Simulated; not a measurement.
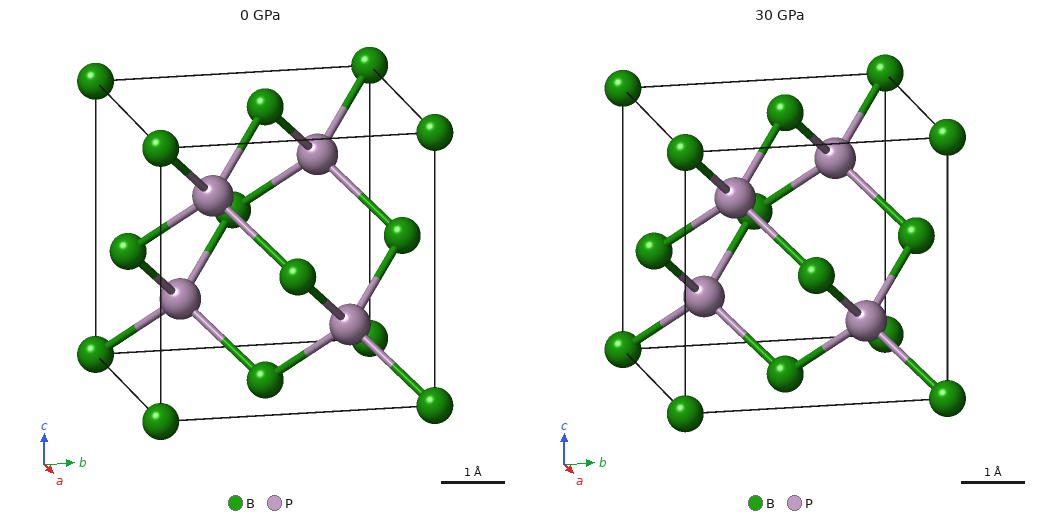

BP, zinc blende type, space group F-43m (No. 216), relaxed (cell and atoms) under a series of hydrostatic pressures; the conventional cell is drawn at the lowest and the highest, to one scale (sticks follow a distance rule). The start was a structure as deposited in the Crystallography Open Database.

Alike in all runs: unnamed code; functional LDA; potentials all-electron LAPW, scalar-relativistic; basis error allowed 0.001 eV/atom; k mesh 10 × 10 × 10 on the run's cell of 2 atoms; occupations fermi-dirac, width 0.05 eV; no spin polarisation; no spin-orbit coupling.

| pressure (GPa) | volume (Å³/atom) | a (Å) | gap (eV) |
| --- | --- | --- | --- |
| 0.0 | 11.317 | 4.490 | 1.15 |
| 2.0 | 11.192 | 4.474 | 1.14 |
| 5.0 | ? | ? | ? |
| 10.0 | 10.749 | 4.414 | 1.09 |
| 20.0 | 10.289 | 4.350 | 1.04 |
| 30.0 | 9.906 | 4.295 | 0.99 |

> Fit a third-order Birch-Murnaghan equation to the rows given and use it to fill in the volume that is left out.

The fit gives V0 = 11.32 Å³/atom, B0 = 176 GPa and B0′ = 3.7, which puts the volume at 5.0 GPa at 11.02 Å³/atom. The run gave volume 11.016 Å³/atom; a 4.450 Å; gap 1.12 eV.

> How does the gap move over the whole range?

It narrows from 1.15 to 0.99 eV.

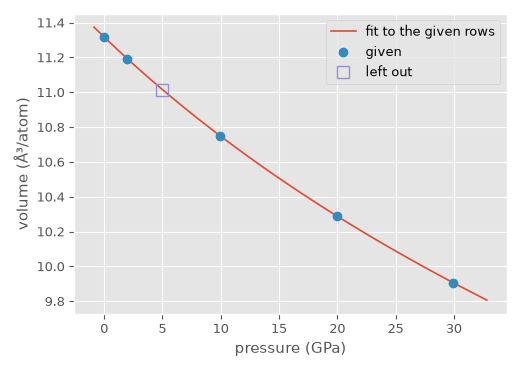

Volume against pressure, with the fit. The structure was kept in its own symmetry, so a change to another phase within this range wouldn't be seen. Gaps are the least found among the computed k-points, which can miss the band edges.

Cost: 6 timed runs behind this (LDA cell relaxation; inputs of 2 atoms) took 16 to 17 s of wall time each (median 17 s), on one thread of Arm Neoverse V1. Launch command: `dft run input.yaml --threads 1 --pin off --max-ram 3072MiB --backend cpu --events-out ev --progress --plain --runs-dir out`. The hosts were shared, and the program was a development build.
